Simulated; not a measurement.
# Hf2CN (R-3m): reference runs, part 2 of 2

The steps go on from the part before.

**7. Single point, PBE, 11.97 Å³/atom**

File input.yaml:

```yaml
crystal:
  lattice:
    - [1.6176775252, 0.9339665546, 5.2826909208]
    - [-1.6176775252, 0.9339665546, 5.2826909208]
    - [0.0, -1.8679331092, 5.2826909208]
  atoms:
    - { symbol: Hf, position: [0.25135532, 0.25135532, 0.25135532] }
    - { symbol: Hf, position: [0.74864468, 0.74864468, 0.74864468] }
    - { symbol: "N", position: [0.5, 0.5, 0.5] }
    - { symbol: C, position: [0.0, 0.0, 0.0] }
hamiltonian:
  xc: pbe
  pseudopotentials: { kind: paw }
kpoints:
  mp_grid: { grid: [10, 10, 10] }
scf:
  occupations: { method: fermi_dirac, width: 0.05 }
output:
  forces: true
  stress: true
  eigenvalues: true
```

Potentials or basis: built-in PAW.

On the command line:

```console
> dft run input.yaml --threads 2 --pin off --max-ram 5120MiB --backend cpu --events-out ev --progress --plain --runs-dir out
```

The program printed:

```text
Warning: RAYON_NUM_THREADS=2 ignored (pool sized by the plan → 2); use --threads N
basis.fft_grid_basis auto: the FFT boxes are laid along the combinations [[1, 0, -1], [0, 1, -1], [0, 0, 1]] of the cell's own vectors, 3.235, 3.235 and 5.603 Å long. The dense box has 24×24×40 points. Along the cell's own vectors, as sized, it would have 40×40×40, 2.78 times as many. Of the 12 symmetry operations that the crystal satisfies within crystal.symmetry.tolerance (time reversal apart; of a slab, those that keep its plane) the dense box along the cell's own vectors carries 12, and the one as laid loses 8 of those. basis.fft_grid_basis: typed keeps the cell's own vectors: state it where this run's energies or levels are differenced outside the engine with another run's, or held beside a run that keeps those vectors.
Engine: dft, aarch64-unknown-linux-gnu
Pseudopotentials: kind: paw
Pseudopotential: Hf, paw, valence charge 26, recommended cutoff 420 eV (normal), Hf.paw
Pseudopotential: N, paw, valence charge 5, recommended cutoff 420 eV (normal), N.paw
Pseudopotential: C, paw, valence charge 4, recommended cutoff 420 eV (normal), C.paw
Functional definition: PBE
  parameter kappa = 0.804
  parameter beta = 0.06672455060314922
  exchange = pbe_x(kappa = kappa, mu = beta*pi^2/3)
  correlation = pbe_c(beta = beta)
Crystal: 4 atoms, lattice volume = 47.888 Å³
Basis set: ecut = 420 eV, 923 PW (Γ), FFT grids on a1−a3, a2−a3, a3, exchange–correlation on 48×48×80 points (8 copies of the dense FFT grid, shifted against one another)
Bands: 37, of which v1, the nominal top of the filled ones, is band 31 counted from 1 (30 counted from 0)
Symmetry: 12 space group operations
Space group: R-3m (ITA 166), of the structure as read, at distance tolerance 3.6e-5 Å
k-points: 116 of 1000
Non-local potential: Hf, projectors of the file, l = 0: 3, l = 1: 2, l = 2: 2, l = 3: 3
Non-local potential: N, projectors of the file, l = 0: 2, l = 1: 2, l = 2: 1
Non-local potential: C, projectors of the file, l = 0: 2, l = 1: 2, l = 2: 1
PAW form: soft (Blöchl's): semilocal exchange-correlation on the pseudo side does not see the compensation charge
PAW one-centre angular grid: Hf, 590 points (default); XC on 64 Gauss nodes
PAW one-centre angular grid: N, 110 points (default); XC on 64 Gauss nodes
PAW one-centre angular grid: C, 110 points (default); XC on 64 Gauss nodes
Initial density: superposition of atomic densities (neutral atoms: chi_scale 0, normalization atom), corrected by the library's trained network
Initial wavefunctions: pseudopotential atomic-orbital guess
Functional: x = pbe(κ = 0.804, μ = 0.2195149727645171), c = pbe(β = 0.06672455060314922)
SCF iter   1: F=—  HF=-32083.087827 eV  |F-HF|=—  |Δ(HF+E_count)|=         —  Δρ=4.03e-3  dr2=1.96e-2  ethr=1.77e-3  ⟨swp⟩=5.1  Hψ=13529  notcnv=0  defer=10
preconditioner: auto → Kerker (q_TF=auto, 2.841 Å⁻¹)  [metal: Δε(μ)=0.060 eV  Ē_g=17.886 eV  σ=0.050 eV  W_gap=0.28  n_scr=22 (ndim 8)  ℏωp=40.5 eV  f_vac=0.000  D(μ)=1.13/eV (n_scr^D=2)]
SCF iter   2: F=—  HF=-32083.084793 eV  |F-HF|=—  |Δ(HF+E_count)|=   3.03e-3  Δρ=1.71e-3  dr2=5.13e-3  ethr=3.22e-5  ⟨swp⟩=2.0  Hψ=6032  notcnv=0  defer=38
SCF iter   3: F=—  HF=-32083.083884 eV  |F-HF|=—  |Δ(HF+E_count)|=   9.09e-4  Δρ=8.14e-4  dr2=9.93e-4  ethr=8.41e-6  ⟨swp⟩=2.0  Hψ=4982  notcnv=0  defer=38
SCF iter   4: F=—  HF=-32083.083784 eV  |F-HF|=—  |Δ(HF+E_count)|=   1.00e-4  Δρ=4.32e-4  dr2=1.41e-4  ethr=1.63e-6  ⟨swp⟩=2.1  Hψ=6935  notcnv=0  defer=38
SCF iter   5: F=—  HF=-32083.083597 eV  |F-HF|=—  |Δ(HF+E_count)|=   1.86e-4  Δρ=1.84e-4  dr2=1.78e-5  ethr=2.31e-7  ⟨swp⟩=2.1  Hψ=7849  notcnv=0  defer=38
SCF iter   6: F=—  HF=-32083.083591 eV  |F-HF|=—  |Δ(HF+E_count)|=   5.89e-6  Δρ=7.69e-5  dr2=2.26e-6  ethr=2.92e-8  ⟨swp⟩=2.3  Hψ=7155  notcnv=0  defer=38
SCF iter   7: F=—  HF=-32083.083589 eV  |F-HF|=—  |Δ(HF+E_count)|=   2.54e-6  Δρ=1.89e-5  dr2=1.54e-7  ethr=3.71e-9  ⟨swp⟩=2.2  Hψ=7750  notcnv=0  defer=38
SCF iter   8: F=-32083.083588 eV  HF=-32083.083588 eV  |F-HF|=2.43e-8  |Δ(HF+E_count)|=   5.90e-7  Δρ=7.72e-6  dr2=3.38e-8  ethr=1.64e-10  ⟨swp⟩=10.3  Hψ=23821  notcnv=0
SCF 1 converged in 8 iterations: F = -32083.083588 eV  dr2 = 3.38e-8
SCF converged after 8 iterations
Free energy (F): -32083.083588 eV
Harris-Foulkes:  -32083.083588 eV  (|F-HF|=2.43e-8)
Internal energy: -32083.074658 eV  (E = F + TS)
E sigma→0 (E₀):  -32083.079123 eV
Entropy (-TS):   -0.008931 eV (-2.233 meV/atom)
Fermi energy:    22.294599 eV
--- Per-component energies (eV) ---
  E_band       = 298.506266
  E_kinetic    = 1069.738154
  E_local      = -9680.960348  (includes V_loc(G=0)·N_el)
  E_nonlocal   = -2415.066303
  E_hartree    = 4588.937872
  E_xc         = -711.354558
  E_vxc        = -672.791897  (∫ρ·V_xc dr)
  E_paw        = -14081.907327  (= ΣΔE_a)
  E_vpaw       = 2819.698566  (= ΣTr[D̂ρ^β])
  E_aug_tail   = 0.000100  (compensation charges beyond the density's cutoff)
  E_ewald      = -10852.462249
  E_smearing   = -0.008931  (= −TS)
  E_closure    = 0.000000  (closes the sum)
  Σ components = -32083.083588   (vs F -32083.083588, Δ=0.00e0)
--- Forces (eV/Å), atoms counted from 1 ---
  atom   1  Hf     0.00000000    -0.00000000    -0.06969021
  atom   2  Hf     0.00000000     0.00000000     0.06969021
  atom   3  N     -0.00000000     0.00000000     0.00000000
  atom   4  C      0.00000000     0.00000000     0.00000000
  max |Σ_I F_I| component: 2.78e-17 eV/Å
--- Stress (GPa, compression-positive) ---
        4.843202       0.000000       0.000000
        0.000000       4.843202       0.000000
        0.000000       0.000000       4.732301
  P = ⅓ Tr σ = 4.8062 GPa (48.062 kbar)
--- Band table (eV; the first three rows and the last of 116) ---
  k-point 0: bands = ["-39.8444", "-39.7930", "-9.0941", "-8.3479", "-8.3479", "-8.2742", "-8.2689", "-8.2689", "6.2711", "10.0198", "10.2158", "10.2158", "10.2159", "10.2242", "10.2544", "10.2544", "10.2743", "10.3039", "10.3039", "10.3197", "10.3197", "10.3222", "10.3250", "11.5848", "14.5469", "17.3504", "17.3504", "21.0722", "21.3033", "21.3033", "22.5922", "22.5922", "22.6005", "24.7699", "24.7699", "25.8469", "26.6638"]
  k-point 1: bands = ["-39.8399", "-39.7910", "-9.0630", "-8.4047", "-8.3595", "-8.3359", "-8.2838", "-8.2835", "6.4020", "10.0366", "10.2193", "10.2207", "10.2231", "10.2288", "10.2516", "10.2560", "10.2764", "10.3002", "10.3036", "10.3155", "10.3159", "10.3182", "10.3188", "11.4908", "14.8281", "17.4410", "17.4547", "20.0972", "20.5803", "20.8096", "22.4700", "23.2285", "23.2307", "25.0900", "25.4200", "25.6907", "26.5459"]
  k-point 2: bands = ["-39.8278", "-39.7862", "-8.9760", "-8.5509", "-8.5060", "-8.3891", "-8.3234", "-8.3136", "6.7071", "10.0868", "10.2310", "10.2338", "10.2421", "10.2464", "10.2499", "10.2605", "10.2792", "10.2932", "10.3002", "10.3011", "10.3039", "10.3047", "10.3151", "11.3750", "15.4900", "17.4461", "17.6488", "18.6342", "19.6908", "20.1639", "22.2314", "24.2956", "24.3503", "24.8890", "25.9009", "26.0737", "26.4377"]
  k-point 115: bands = ["-39.8220", "-39.8156", "-8.7170", "-8.6851", "-8.3143", "-8.3143", "-8.3030", "-8.3030", "6.6433", "10.0153", "10.2416", "10.2497", "10.2525", "10.2525", "10.2538", "10.2538", "10.2602", "10.2877", "10.2877", "10.2914", "10.2914", "10.3233", "10.3238", "10.5495", "17.3611", "17.5001", "18.0490", "18.0490", "19.4558", "19.4558", "23.7065", "23.7371", "24.1051", "24.1051", "24.4728", "24.4728", "27.8387"]
```

Wall time 5.5 s (2 threads of Arm Neoverse V1, shared host); peak memory 0.44 GiB.

Results:

- Free energy: -32083.0836 eV
- Pressure: 4.8 GPa
- Largest force: 0.070 eV/Å
- Band gap on the k mesh: none (metal or under the smearing width)

Caveat: the pressure holds a Pulay correction of +0.4 GPa for the finite cutoff.

**8. Single point, PBE, 12.21 Å³/atom (volume scaled by 1.02)**

input.yaml: that of step 7 with these lines changed.

```diff
@@ -2,5 +2,5 @@
   lattice:
-    - [1.6176775252, 0.9339665546, 5.2826909208]
-    - [-1.6176775252, 0.9339665546, 5.2826909208]
-    - [0.0, -1.8679331092, 5.2826909208]
+    - [1.6283909336, 0.9401519438, 5.3176766485]
+    - [-1.6283909336, 0.9401519438, 5.3176766485]
+    - [0.0, -1.8803038877, 5.3176766485]
   atoms:
```

On the command line:

```console
> dft run input.yaml --threads 2 --pin off --max-ram 5120MiB --backend cpu --events-out ev --progress --plain --runs-dir out
```

Run time: 5.8 s. Hardware: 2 threads of Arm Neoverse V1, shared host; peak memory 0.44 GiB.

The run converged. Its results:

```
Free energy            : -32083.0967 eV
Pressure               : -0.3 GPa
Largest force          : 0.006 eV/Å
Band gap on the k mesh : none (metal or under the smearing width)
```

Caveat: the pressure holds a Pulay correction of +0.3 GPa for the finite cutoff.

**9. Single point, PBE, 12.45 Å³/atom (volume scaled by 1.04)**

input.yaml: that of step 8 with these lines changed.

```diff
@@ -2,5 +2,5 @@
   lattice:
-    - [1.6283909336, 0.9401519438, 5.3176766485]
-    - [-1.6283909336, 0.9401519438, 5.3176766485]
-    - [0.0, -1.8803038877, 5.3176766485]
+    - [1.638965197, 0.9462569976, 5.3522079839]
+    - [-1.638965197, 0.9462569976, 5.3522079839]
+    - [0.0, -1.8925139953, 5.3522079839]
   atoms:
```

Potentials or basis: built-in PAW.

On the command line:

```console
> dft run input.yaml --threads 2 --pin off --max-ram 5120MiB --backend cpu --events-out ev --progress --plain --runs-dir out
```

It took 5.9 s on 2 threads of Arm Neoverse V1, shared host; peak memory 0.44 GiB.

Results (log left out):

- Free energy: -32083.0807 eV
- Pressure: -5.0 GPa
- Largest force: 0.054 eV/Å
- Band gap on the k mesh: none (metal or under the smearing width)

Caveat: the pressure holds a Pulay correction of +0.3 GPa for the finite cutoff.

**10. Single point, PBE, 12.69 Å³/atom (volume scaled by 1.06)**

input.yaml: that of step 9 with these lines changed.

```diff
@@ -2,5 +2,5 @@
   lattice:
-    - [1.638965197, 0.9462569976, 5.3522079839]
-    - [-1.638965197, 0.9462569976, 5.3522079839]
-    - [0.0, -1.8925139953, 5.3522079839]
+    - [1.6494047472, 0.9522842748, 5.3862993997]
+    - [-1.6494047472, 0.9522842748, 5.3862993997]
+    - [0.0, -1.9045685496, 5.3862993997]
   atoms:
```

On the command line:

```console
> dft run input.yaml --threads 2 --pin off --max-ram 5120MiB --backend cpu --events-out ev --progress --plain --runs-dir out
```

Run time: 5.7 s. Hardware: 2 threads of Arm Neoverse V1, shared host; peak memory 0.45 GiB.

Results (log left out):

```yaml
Free_energy: -32083.0384 eV
Pressure: -9.1 GPa
Largest_force: 0.111 eV/Å
Band_gap_on_the_k_mesh: none (metal or under the smearing width)
```

Caveat: the pressure holds a Pulay correction of +0.3 GPa for the finite cutoff.

**11. Equation of state, PBE**

Potentials or basis: built-in PAW.

This step only gathers the single runs of the series.

What came out:

```
Equilibrium volume                        : 12.20 Å³/atom
Bulk modulus at fixed shape and positions : 250 GPa
Pressure derivative of the bulk modulus   : 4.1
```

Energy against volume, from the lowest point:
| volume (Å³/atom) | energy (meV/atom) |
| --- | --- |
| 11.254 | 65.02 |
| 11.493 | 34.88 |
| 11.733 | 14.64 |
| 11.972 | 3.27 |
| 12.212 | 0.00 |
| 12.451 | 3.99 |
| 12.690 | 14.56 |

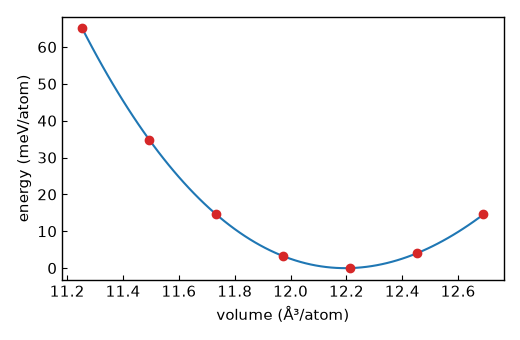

The points and the Birch-Murnaghan fit.

Caveat: the cell was scaled at fixed shape and fractional positions, which overstates the stiffness of a crystal with free parameters, most of all of layers and chains. The run has no spin-orbit coupling, so splittings on Hf are missing.

**12. Overview**

```tsv
task	cell	gap on the mesh (eV)	pressure (GPa)	largest force (eV/Å)
single point	as given	none	4.8	0.07
single point	atoms moved at random, drawn with an rms of 0.05 Å	none	4.9	0.87
equation of state	as given	-	-	-
```

Alike in all rows: level PBE; potentials or basis built-in PAW; no spin polarisation; k mesh 10 × 10 × 10; cutoff (eV) 420; smearing fermi-dirac 0.05 eV.

Caveats: the cell was scaled at fixed shape and fractional positions, which overstates the stiffness of a crystal with free parameters, most of all of layers and chains (some runs).

Absolute energies hang on the potentials; compare differences alone.
